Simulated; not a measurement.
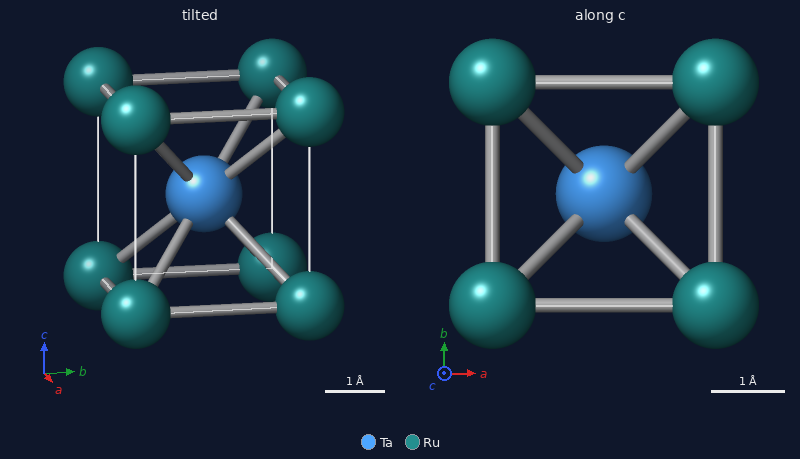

We look at a ball-and-stick model of the crystal slightly off an axis and along the c axis. The frame is the conventional unit cell; atoms at its boundary are shown with their periodic copies. Cell: a = 3.06 Å, b = 3.06 Å, c = 3.42 Å, α = 90.00°, β = 90.00°, γ = 90.00°.

The initial geometry was a structure listed in the Materials Project. Earlier steps of the study may have refined or changed the cell and positions. It was the input of a calculation with the program.

Question: Notes on the structure:

Answer: The compound is TaRu. The structure has P4/mmm (No. 123) symmetry and a primitive tetragonal lattice. With Z = 1, the cell contains 1 Ta, 1 Ru. Ta bonds to eight Ru and four Ta (about 2.8 Å to Ru, 3.1 Å to Ta). About every Ru there are eight Ta and four Ru (about 2.8 Å to Ta, 3.1 Å to Ru). Some metal-metal contacts may not be counted. The bonds build a three-dimensional framework.

Results below were computed with DFT PBE, scalar-relativistic, plane waves, PAW; the settings were an energy cutoff of 420 eV, k-points about 0.13 Å⁻¹ apart, Gaussian smearing of 0.1 eV, no spin polarisation.

Question: How large a gap does the method give, if there is one?

Answer: No gap: in this calculation bands cross the Fermi level.

Question: Predict the Bader charges.

Answer: Ta +1.10 e; Ru -1.10 e.

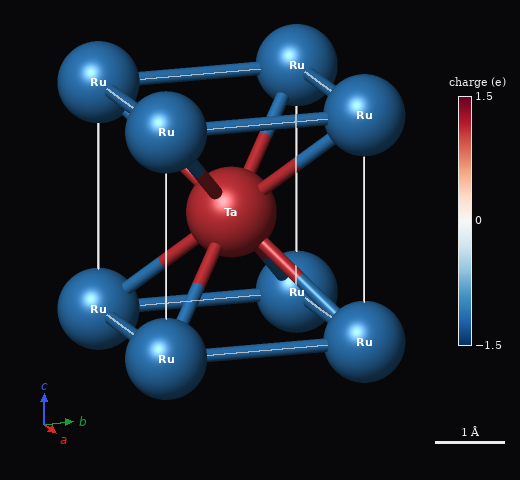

The atoms coloured by those charges. The run's cell of 2 atoms is drawn, so axes and origin can differ from the first picture.

Question: Do the forces and the stress vanish for this geometry?

Answer: Yes. All forces vanish to within 0.01 eV/Å. The pressure is 0.0 GPa, close to zero.

Cost: the PBE single point behind this (2 atoms in its input) needed 79 s (wall time) on one thread of Intel Xeon at 2.7 GHz, with a peak memory of 0.91 GiB. Launch command: `dft run input.yaml --threads 1 --pin off --max-ram 2560MiB --backend cpu --events-out ev --progress --plain --runs-dir out`. The host was shared, so the time is rough. The program was a development build.
